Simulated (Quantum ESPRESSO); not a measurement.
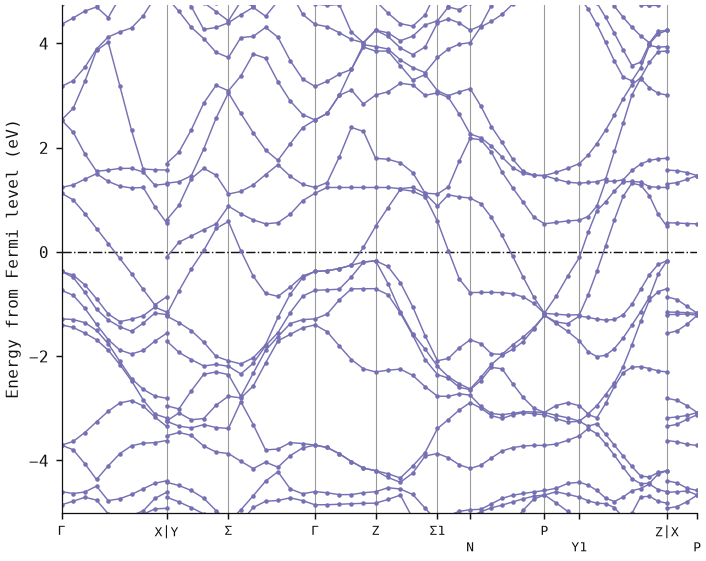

Band structure. Energies are counted from the Fermi level. The path has few k points, so lines between them are rough.

### Which Bravais lattice do the labels of the path belong to?

A body-centred tetragonal lattice: the path Γ–X|Y–Σ–Γ–Z–Σ1–N–P–Y1–Z|X–P runs through the special points of its Brillouin zone.

System: CaRu2P2, space group I4/mmm, 5 atoms in the primitive cell.

```
Ru Ca P
1.0
    -2.02330    2.02330    4.96367
     2.02330   -2.02330    4.96367
     2.02330    2.02330   -4.96367
Ru Ca P
2 1 2
Direct
  0.25000 0.75000 0.50000
  0.75000 0.25000 0.50000
  0.00000 0.00000 0.00000
  0.36429 0.36429 0.00000
  0.63571 0.63571 0.00000
```

Level of theory: r2SCAN, SG15 PBE 1.2, no spin polarisation, no spin-orbit coupling, 4×4×4 k mesh, 952 eV cutoff, Fermi-Dirac smearing of 0.05 eV; code Quantum ESPRESSO.

### Metal, semiconductor or insulator?

A metal: bands cross the Fermi level along this path.

### Which levels at Y1 lie nearest to the Fermi level?

At Y1 the nearest levels lie 0.11 eV below and 0.61 eV above the Fermi level.

The k mesh is coarse (spacing up to 0.55 Å⁻¹), so the values aren't converged. The potentials were made for another functional. The cell is a database's computed one. Bands are joined in order of energy, so crossings between the computed points show as kinks or gaps. In reduced coordinates of the cell that was run, X is (−0.5, 0.5, 0), Y is (−0.5, 0.5, −0.083), Σ is (−0.292, 0.292, −0.292), Z is (0.5, 0.5, −0.5), Σ1 is (0.292, 0.708, −0.708), N is (0, 0.5, −0.5), P is (−0.25, 0.75, −0.25) and Y1 is (0.083, 0.917, −0.5).

The r2SCAN band structure behind this (5 atoms in its input) needed 4.9 min (wall time) on 4 MPI ranks of Intel Xeon 6975P-C (Granite Rapids). The host was shared with other jobs, which can slow a run. The version of Quantum ESPRESSO was 7.5.
